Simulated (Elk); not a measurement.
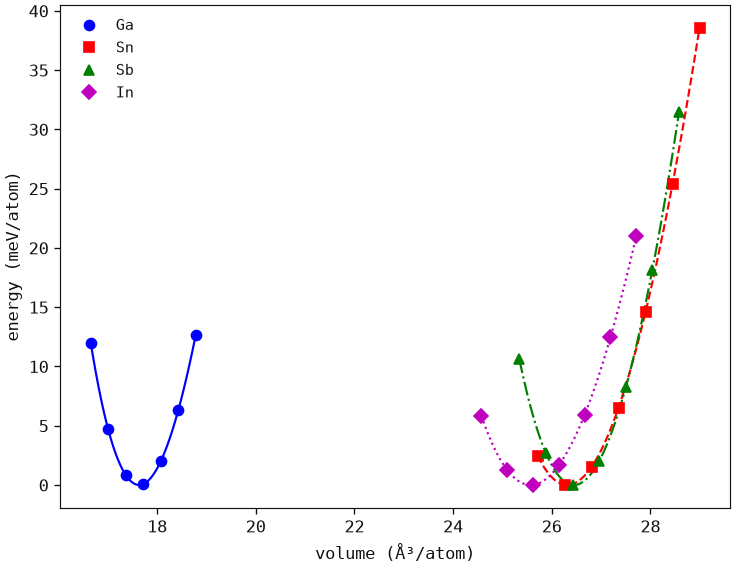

Energy against volume, with one curve for each element, for Ga, In, Sb and Sn (all in space group I4/mmm (No. 139)).

Settings that differ: Ga: k mesh 13×13×13; Sn: k mesh 10×10×10; Sb: k mesh 12×12×12; In: k mesh 11×11×11.

The fitted equilibrium volumes, smallest first, are Ga 17.636, In 25.573, Sn 26.313, Sb 26.449 Å³/atom. The fitted bulk moduli, smallest first, are In 44.2, Sn 55.0, Ga 62.3, Sb 67.9 GPa.

Calculation (Elk 11.2.3 (patched build)): all-electron LAPW DFT, no spin polarisation; energies at scaled volumes of the given cell, shape and fractions fixed, counted from the fit's minimum, third-order Birch-Murnaghan fit. Level: PBEsol.

```csv
setting,value
occupations,Fermi–Dirac
smearing width,0.05 eV
potentials,APW+lo converged
```

Keep in mind: the atomic fractions, and in a volume scan the shape, are frozen while scaling, which makes layered, chain and framework solids too stiff.

One of the inputs:
```
tasks
  0
  33
  43
  53

xctype
  22

rgkmax
  10.0

gmaxvr
  20.0

lmaxapw
  10

lmaxo
  10

nrmtscf
  1.5

nxlo
  2

lorbcnd
  .true.

nempty
  8

epspot
  1e-06

epsengy
  1e-05

maxscl
  120

stype
  3

swidth
  0.001837466

tforce
  .true.

plot3d
  0 0 0
  1 0 0
  0 1 0
  0 0 1
  18 18 18

tshift
  .false.

sppath
  './'

avec
  -2.97922917053 2.97922917053 5.12482090200
  2.97922917053 -2.97922917053 5.12482090200
  2.97922917053 2.97922917053 -5.12482090200

atoms
  1
  'Sb.in'
  1
  0.0000000000 0.0000000000 0.0000000000   0.000 0.000 0.000

ngridk
  12 12 12
```

Launched with:
```bash
OMP_NUM_THREADS=2 elk
```

Wall time of the runs: PBEsol equation of state, 5.3 min; PBEsol single point (3 runs), 5.2 to 6.6 min each. They ran on 2 threads of Arm Neoverse V1 or Arm Neoverse V2. This isn't a like-for-like benchmark. The hosts were shared with other jobs, which can slow a run.
